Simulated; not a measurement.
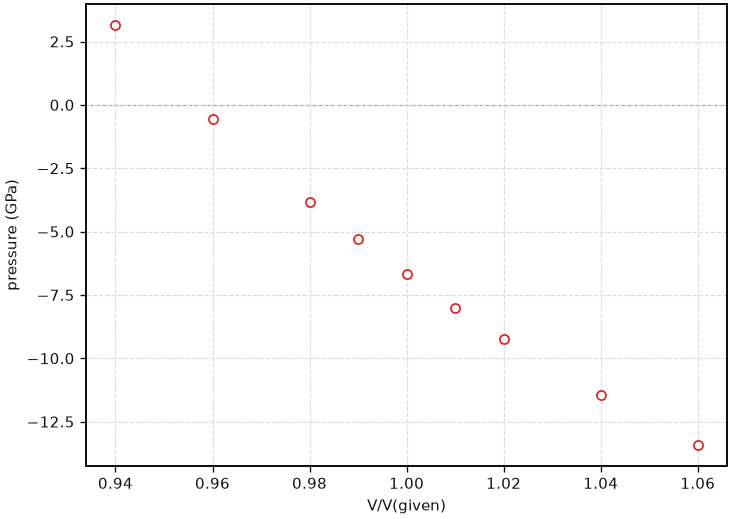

Plotted: pressure against V/V(given).

Computed with an electronic-structure code: periodic Kohn-Sham DFT of a crystal at fixed atoms, scaled to the stated factor times the given cell; pressure positive in compression. Level: PBEsol.

> For which of these solids was it computed?
A. Cu, Fm-3m (No. 225), 11.8 Å³/atom
B. CdTe, P6_3mc (No. 186), 35.3 Å³/atom
C. RbBr, Fm-3m (No. 225), 40.3 Å³/atom

A, Cu: pressure from −13.4 GPa to 3.1 GPa. The others give: CdTe, pressure from −3.020 GPa to 0.322 GPa; RbBr, pressure from −0.744 GPa to 0.919 GPa.

For CdTe, limits of the calculation: field gradient without spin-orbit coupling on heavy atoms; no spin-orbit coupling on heavy atoms; the atomic fractions, and in a volume scan the shape, are frozen while scaling, which makes layered, chain and framework solids too stiff.

For Cu, limits of the calculation: PAW files made with PBE.

Run times: 22 timed runs behind this took 1.7 to 7.4 s of wall time each (median 2.3 s), on one thread of various AMD EPYC, Arm Neoverse and Intel Xeon processors. The hosts were shared, and the program was a development build.
